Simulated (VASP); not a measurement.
# Geometry relaxation of SnAu (part 2 of 3)

The same run, continued: SnAu (4 atoms in the cell); Kohn-Sham DFT of a periodic cell, PBEsol, VASP PAW PBE potentials, recommended, no spin polarisation (VASP 6.6.1); cutoff 600 eV, 12×12×7 k-mesh, methfessel-paxton of 0.1 eV. The structure derives from an entry of the Crystallography Open Database.

Geometry of the input (Å; fractional positions):
```
4.3140  0.0000  0.0000
-2.1570  3.7360  0.0000
0.0000  0.0000  5.5120
Sn 0.3333  0.6667  0.2500
Sn 0.6667  0.3333  0.7500
Au 0.0000  0.0000  0.0000
Au 0.0000  0.0000  0.5000
```

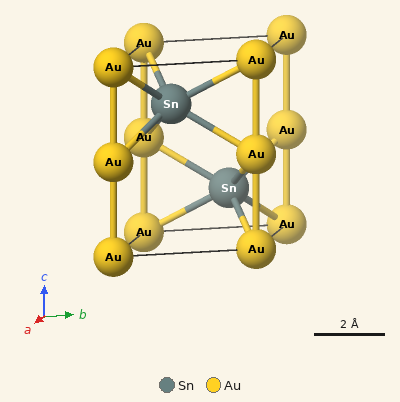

Fig. 1: The starting structure (ball-and-stick view of the cell of the calculation, seen slightly off an axis).

## Parts of OUTCAR, continued
```
 -----------------------------------------------------------------------------------
     -0.00000      2.49069      1.37800         0.000000     -0.000000      0.000000
      2.15700      1.24534      4.13400        -0.000000      0.000000      0.000000
      0.00000      0.00000      0.00000        -0.000000      0.000000      0.000000
      0.00000      0.00000      2.75600        -0.000000      0.000000      0.000000
 -----------------------------------------------------------------------------------
    total drift:                                0.000000     -0.000000      0.000000

  FREE ENERGIE OF THE ION-ELECTRON SYSTEM (eV)
  ---------------------------------------------------
  free  energy   TOTEN  =       -17.1452507743 eV

  energy  without entropy=      -17.1444915720  energy(sigma->0) =      -17.14499771

--------------------------------------- Ionic step        2  -------------------------------------------

 number of electron      49.9999989 magnetization

------------------------ aborting loop because EDIFF is reached ----------------------------------------

  FORCE on cell =-STRESS in cart. coord.  units (eV):
  Direction    XX          YY          ZZ          XY          YZ          ZX
  --------------------------------------------------------------------------------------
  -------------------------------------------------------------------------------------
  Total       -0.6847105     -0.6847105     -0.7056061     -0.0000000      0.0000000      0.0000000
  in kB      -11.9905774    -11.9905774    -12.3565000     -0.0000000      0.0000000      0.0000000
  external PRESSURE =     -12.1125516 kB  Pullay stress =       0.0000000 kB

 VOLUME and BASIS-vectors are now :
 -----------------------------------------------------------------------------
  energy-cutoff  :      600.00
  volume of cell :       91.49
      direct lattice vectors                 reciprocal lattice vectors
     4.350119330 -0.000000000 -0.000000000     0.229878751  0.132720559  0.000000000
    -2.175059665  3.767313849  0.000000000     0.000000000  0.265441118  0.000000000
    -0.000000000  0.000000000  5.582702286     0.000000000 -0.000000000  0.179124723

 POSITION                                       TOTAL-FORCE (eV/Angst)
 -----------------------------------------------------------------------------------
     -0.00000      2.51154      1.39568         0.000000      0.000000      0.000000
      2.17506      1.25577      4.18703        -0.000000     -0.000000      0.000000
      4.35012     -0.00000     -0.00000        -0.000000      0.000000      0.000000
      4.35012     -0.00000      2.79135        -0.000000      0.000000      0.000000
 -----------------------------------------------------------------------------------
    total drift:                                0.000000     -0.000000      0.000000

  FREE ENERGIE OF THE ION-ELECTRON SYSTEM (eV)
  ---------------------------------------------------
  free  energy   TOTEN  =       -17.1474077944 eV

  energy  without entropy=      -17.1455198809  energy(sigma->0) =      -17.14677849

--------------------------------------- Ionic step        3  -------------------------------------------

 number of electron      49.9999998 magnetization

------------------------ aborting loop because EDIFF is reached ----------------------------------------

  FORCE on cell =-STRESS in cart. coord.  units (eV):
  Direction    XX          YY          ZZ          XY          YZ          ZX
  --------------------------------------------------------------------------------------
  -------------------------------------------------------------------------------------
  Total       -0.0572257     -0.0572257      0.0876400      0.0000000      0.0000000      0.0000000
  in kB       -1.0156034     -1.0156034      1.5553771      0.0000000      0.0000000      0.0000000
  external PRESSURE =      -0.1586099 kB  Pullay stress =       0.0000000 kB

 VOLUME and BASIS-vectors are now :
 -----------------------------------------------------------------------------
  energy-cutoff  :      600.00
  volume of cell :       90.28
      direct lattice vectors                 reciprocal lattice vectors
     4.333677441 -0.000000000 -0.000000000     0.230750907  0.133224098  0.000000000
    -2.166838721  3.753074756  0.000000000     0.000000000  0.266448196  0.000000000
    -0.000000000  0.000000000  5.550517882     0.000000000 -0.000000000  0.180163369

 POSITION                                       TOTAL-FORCE (eV/Angst)
 -----------------------------------------------------------------------------------
     -0.00000      2.50205      1.38763        -0.000000     -0.000000      0.000000
      2.16684      1.25102      4.16289         0.000000      0.000000      0.000000
     -0.00000      0.00000      0.00000         0.000000      0.000000      0.000000
     -0.00000      0.00000      2.77526         0.000000      0.000000      0.000000
 -----------------------------------------------------------------------------------
    total drift:                                0.000000     -0.000000      0.000000

  FREE ENERGIE OF THE ION-ELECTRON SYSTEM (eV)
  ---------------------------------------------------
  free  energy   TOTEN  =       -17.1520785674 eV

  energy  without entropy=      -17.1506438730  energy(sigma->0) =      -17.15160034

--------------------------------------- Ionic step        4  -------------------------------------------

 number of electron      49.9999998 magnetization

------------------------ aborting loop because EDIFF is reached ----------------------------------------

  FORCE on cell =-STRESS in cart. coord.  units (eV):
  Direction    XX          YY          ZZ          XY          YZ          ZX
  --------------------------------------------------------------------------------------
  -------------------------------------------------------------------------------------
  Total       -0.0855746     -0.0855746      0.0568489     -0.0000000      0.0000000      0.0000000
  in kB       -1.5182354     -1.5182354      1.0085927     -0.0000000      0.0000000      0.0000000
  external PRESSURE =      -0.6759593 kB  Pullay stress =       0.0000000 kB

 VOLUME and BASIS-vectors are now :
 -----------------------------------------------------------------------------
  energy-cutoff  :      600.00
  volume of cell :       90.31
      direct lattice vectors                 reciprocal lattice vectors
     4.334070990 -0.000000000 -0.000000000     0.230729954  0.133212001  0.000000000
    -2.167035495  3.753415579  0.000000000     0.000000000  0.266424002  0.000000000
    -0.000000000  0.000000000  5.551288240     0.000000000 -0.000000000  0.180138367

 POSITION                                       TOTAL-FORCE (eV/Angst)
 -----------------------------------------------------------------------------------
     -0.00000      2.50228      1.38782         0.000000      0.000000      0.000000
      2.16704      1.25114      4.16347        -0.000000     -0.000000      0.000000
      4.33407     -0.00000     -0.00000         0.000000     -0.000000      0.000000
      4.33407     -0.00000      2.77564         0.000000     -0.000000      0.000000
 -----------------------------------------------------------------------------------
    total drift:                                0.000000     -0.000000      0.000000

  FREE ENERGIE OF THE ION-ELECTRON SYSTEM (eV)
  ---------------------------------------------------
  free  energy   TOTEN  =       -17.1520744195 eV

  energy  without entropy=      -17.1506266010  energy(sigma->0) =      -17.15159181

--------------------------------------- Ionic step        5  -------------------------------------------

 number of electron      49.9999998 magnetization

------------------------ aborting loop because EDIFF is reached ----------------------------------------

  FORCE on cell =-STRESS in cart. coord.  units (eV):
  Direction    XX          YY          ZZ          XY          YZ          ZX
  --------------------------------------------------------------------------------------
  -------------------------------------------------------------------------------------
  Total       -0.0487642     -0.0487642      0.0213054      0.0000000      0.0000000     -0.0000000
  in kB       -0.8653975     -0.8653975      0.3780974      0.0000000      0.0000000     -0.0000000
  external PRESSURE =      -0.4508992 kB  Pullay stress =       0.0000000 kB

 VOLUME and BASIS-vectors are now :
 -----------------------------------------------------------------------------
  energy-cutoff  :      600.00
  volume of cell :       90.28
      direct lattice vectors                 reciprocal lattice vectors
     4.331198413  0.000000000 -0.000000000     0.230882981  0.133300351  0.000000000
    -2.165599206  3.750927854  0.000000000    -0.000000000  0.266600702  0.000000000
    -0.000000000 -0.000000000  5.557116926     0.000000000 -0.000000000  0.179949426

 POSITION                                       TOTAL-FORCE (eV/Angst)
 -----------------------------------------------------------------------------------
     -0.00000      2.50062      1.38928        -0.000000      0.000000      0.000000
      2.16560      1.25031      4.16784         0.000000     -0.000000      0.000000
     -2.16560      3.75093      0.00000        -0.000000     -0.000000      0.000000
     -2.16560      3.75093      2.77856        -0.000000     -0.000000      0.000000
 -----------------------------------------------------------------------------------
    total drift:                                0.000000     -0.000000      0.000000

  FREE ENERGIE OF THE ION-ELECTRON SYSTEM (eV)
  ---------------------------------------------------
  free  energy   TOTEN  =       -17.1522032498 eV

  energy  without entropy=      -17.1507184878  energy(sigma->0) =      -17.15170833

--------------------------------------- Ionic step        6  -------------------------------------------

 number of electron      49.9999998 magnetization

 Free energy of the ion-electron system (eV)
  ---------------------------------------------------
  ext. energy  EPLUGINS =         0.00000000
  ---------------------------------------------------
  free energy    TOTEN  =       -17.15224899 eV

  energy without entropy =      -17.15074477  energy(sigma->0) =      -17.15174758

 E-fermi :   8.3859     XC(G=0): -11.2060     alpha+bet :-13.2706

 val. band max:        8.3792071160   @ k =   0.1667   0.1667   0.4286
 cond. band min:       8.3985056531   @ k =   0.4167   0.1667   0.2857
 fundamental gap:      0.0192985371
 Fermi energy:         8.3859175629

 k-point     1 :       0.0000    0.0000    0.0000
  band No.  band energies     occupation
      1     -13.1552      2.00000
      2     -13.1552      2.00000
      3     -13.1368      2.00000
      4     -13.1368      2.00000
      5     -13.1302      2.00000
      6     -13.1302      2.00000
      7     -13.1162      2.00000
      8     -13.0998      2.00000
      9     -13.0924      2.00000
     10     -13.0924      2.00000
     11      -2.6000      2.00000
     12       1.6894      2.00000
     13       1.8662      2.00000
     14       2.1470      2.00000
     15       2.1529      2.00000
     16       2.1529      2.00000
     17       2.9781      2.00000
     18       2.9781      2.00000
     19       3.6299      2.00000
     20       3.6299      2.00000
     21       4.5684      2.00000
     22       4.5684      2.00000
     23       7.4165      2.00000
     24       9.2584     -0.00000
     25       9.2584     -0.00000
     26      11.2421      0.00000
     27      11.3414      0.00000
     28      11.6960      0.00000
     29      11.6960      0.00000
     30      12.4775      0.00000

 k-point     2 :       0.0833    0.0000    0.0000
  band No.  band energies     occupation
      1     -13.1551      2.00000
      2     -13.1537      2.00000
      3     -13.1370      2.00000
      4     -13.1357      2.00000
      5     -13.1317      2.00000
      6     -13.1294      2.00000
      7     -13.1145      2.00000
      8     -13.0987      2.00000
      9     -13.0946      2.00000
     10     -13.0924      2.00000
     11      -2.5193      2.00000
     12       1.4648      2.00000
     13       1.6850      2.00000
     14       2.1606      2.00000
     15       2.2313      2.00000
     16       2.6257      2.00000
     17       2.9506      2.00000
     18       2.9894      2.00000
     19       3.6011      2.00000
     20       3.6439      2.00000
     21       4.5628      2.00000
     22       4.5689      2.00000
     23       7.3986      2.00000
     24       8.3593      1.43269
     25       8.9800     -0.00000
     26      10.6186      0.00000
     27      11.8859      0.00000
     28      11.9911      0.00000
     29      12.4324      0.00000
     30      12.5971      0.00000

 k-point     3 :       0.1667    0.0000    0.0000
  band No.  band energies     occupation
      1     -13.1548      2.00000
      2     -13.1503      2.00000
      3     -13.1389      2.00000
      4     -13.1337      2.00000
      5     -13.1327      2.00000
      6     -13.1272      2.00000
      7     -13.1103      2.00000
      8     -13.0999      2.00000
      9     -13.0964      2.00000
     10     -13.0924      2.00000
     11      -2.2800      2.00000
     12       1.0285      2.00000
     13       1.6683      2.00000
     14       2.1737      2.00000
     15       2.4730      2.00000
     16       2.8682      2.00000
     17       3.0353      2.00000
     18       3.2713      2.00000
     19       3.5311      2.00000
     20       3.6826      2.00000
     21       4.5482      2.00000
     22       4.5703      2.00000
     23       6.9465      2.00000
     24       7.3421      2.00000
     25       8.3693      1.27715
     26       9.9211     -0.00000
     27      12.0503      0.00000
     28      12.2557      0.00000
     29      12.8549      0.00000
     30      12.9687      0.00000

 k-point     4 :       0.2500    0.0000    0.0000
  band No.  band energies     occupation
      1     -13.1543      2.00000
      2     -13.1474      2.00000
      3     -13.1441      2.00000
      4     -13.1322      2.00000
      5     -13.1286      2.00000
      6     -13.1241      2.00000
      7     -13.1053      2.00000
      8     -13.1052      2.00000
      9     -13.0942      2.00000
     10     -13.0924      2.00000
     11      -1.8922      2.00000
     12       0.6765      2.00000
     13       1.6243      2.00000
     14       2.1736      2.00000
     15       2.7310      2.00000
     16       2.8134      2.00000
     17       3.1369      2.00000
     18       3.4874      2.00000
     19       3.7365      2.00000
     20       3.9252      2.00000
     21       4.5298      2.00000
     22       4.5725      2.00000
     23       5.6900      2.00000
     24       7.2316      2.00000
     25       7.6938      2.00000
     26       9.2111     -0.00000
     27      11.0336      0.00000
     28      12.5023      0.00000
     29      12.6126      0.00000
     30      13.2968      0.00000

 k-point     5 :       0.3333    0.0000    0.0000
  band No.  band energies     occupation
      1     -13.1539      2.00000
      2     -13.1495      2.00000
      3     -13.1479      2.00000
      4     -13.1291      2.00000
      5     -13.1246      2.00000
      6     -13.1211      2.00000
      7     -13.1072      2.00000
      8     -13.1008      2.00000
      9     -13.0929      2.00000
     10     -13.0924      2.00000
     11      -1.3827      2.00000
     12       0.4208      2.00000
     13       1.5081      2.00000
     14       2.1560      2.00000
     15       2.5293      2.00000
     16       3.0251      2.00000
     17       3.2888      2.00000
     18       3.6900      2.00000
     19       3.7916      2.00000
     20       4.1681      2.00000
     21       4.5127      2.00000
     22       4.5751      2.00000
     23       5.1800      2.00000
     24       7.0291      2.00000
     25       7.0907      2.00000
     26       8.4549      0.08711
     27       9.9893     -0.00000
     28      12.1960      0.00000
     29      12.9021      0.00000
     30      13.3029      0.00000

 [... the levels of 18 k-points are left out ...]

 k-point    24 :       0.3333    0.0000    0.1429
  band No.  band energies     occupation
      1     -13.1523      2.00000
      2     -13.1520      2.00000
      3     -13.1430      2.00000
      4     -13.1310      2.00000
      5     -13.1258      2.00000
      6     -13.1199      2.00000
      7     -13.1094      2.00000
      8     -13.0995      2.00000
      9     -13.0941      2.00000
     10     -13.0923      2.00000
     11      -1.2828      2.00000
     12       0.3775      2.00000
     13       1.6318      2.00000
     14       2.2285      2.00000
     15       2.5539      2.00000
     16       2.8597      2.00000
     17       3.3112      2.00000
     18       3.5792      2.00000
     19       3.7489      2.00000
     20       4.1442      2.00000
     21       4.3867      2.00000
     22       4.4660      2.00000
     23       5.1024      2.00000
     24       7.3557      2.00000
     25       7.3863      2.00000
     26       7.8993      2.00000
     27      10.5204      0.00000
     28      12.0338      0.00000
     29      12.0772      0.00000
     30      12.5854      0.00000

 [... further k-points ...]

------------------------ aborting loop because EDIFF is reached ----------------------------------------

  FORCE on cell =-STRESS in cart. coord.  units (eV):
  Direction    XX          YY          ZZ          XY          YZ          ZX
  --------------------------------------------------------------------------------------
  -------------------------------------------------------------------------------------
  Total       -0.0189186     -0.0189186     -0.0198281     -0.0000000      0.0000000      0.0000000
  in kB       -0.3358349     -0.3358349     -0.3519801     -0.0000000      0.0000000      0.0000000
  external PRESSURE =      -0.3412166 kB  Pullay stress =       0.0000000 kB

 VOLUME and BASIS-vectors are now :
 -----------------------------------------------------------------------------
  energy-cutoff  :      600.00
  volume of cell :       90.26
      direct lattice vectors                 reciprocal lattice vectors
     4.328295939  0.000000000  0.000000000     0.231037807  0.133389740  0.000000000
    -2.164147970  3.748414239  0.000000000    -0.000000000  0.266779480  0.000000000
    -0.000000000 -0.000000000  5.563006273    -0.000000000 -0.000000000  0.179758920

 POSITION                                       TOTAL-FORCE (eV/Angst)
 -----------------------------------------------------------------------------------
     -0.00000      2.49894      1.39075         0.000000     -0.000000      0.000000
      2.16415      1.24947      4.17225        -0.000000     -0.000000      0.000000
      4.32830      0.00000      0.00000        -0.000000      0.000000      0.000000
      4.32830      0.00000      2.78150         0.000000      0.000000      0.000000
 -----------------------------------------------------------------------------------
    total drift:                                0.000000     -0.000000      0.000000

  FREE ENERGIE OF THE ION-ELECTRON SYSTEM (eV)
  ---------------------------------------------------
  free  energy   TOTEN  =       -17.1522489903 eV

  energy  without entropy=      -17.1507447713  energy(sigma->0) =      -17.15174758

 reached required accuracy - stopping structural energy minimisation
```

## CONTCAR
```
SnAu
   1.00000000000000
     4.3282959393328309    0.0000000000000000    0.0000000000000000
    -2.1641479696664154    3.7484142385329351    0.0000000000000000
    -0.0000000000000000   -0.0000000000000000    5.5630062730239160
  Sn              Au
     2     2
Direct
     0.3333333332999970    0.6666666667000030    0.2500000000000000
     0.6666666667000030    0.3333333332999970    0.7500000000000000
     1.0000000000000000    0.0000000000000000    0.0000000000000000
     1.0000000000000000    0.0000000000000000    0.5000000000000000

  0.00000000E+00  0.00000000E+00  0.00000000E+00
  0.00000000E+00  0.00000000E+00  0.00000000E+00
  0.00000000E+00  0.00000000E+00  0.00000000E+00
  0.00000000E+00  0.00000000E+00  0.00000000E+00
```

Time and hardware: the PBEsol cell relaxation behind this (4 atoms in its input) took 97 s on 4 MPI ranks of Intel Xeon Platinum 8559C (Emerald Rapids). The command was `mpirun -np 4 vasp_std > vasp.out`. The host was shared with other jobs.
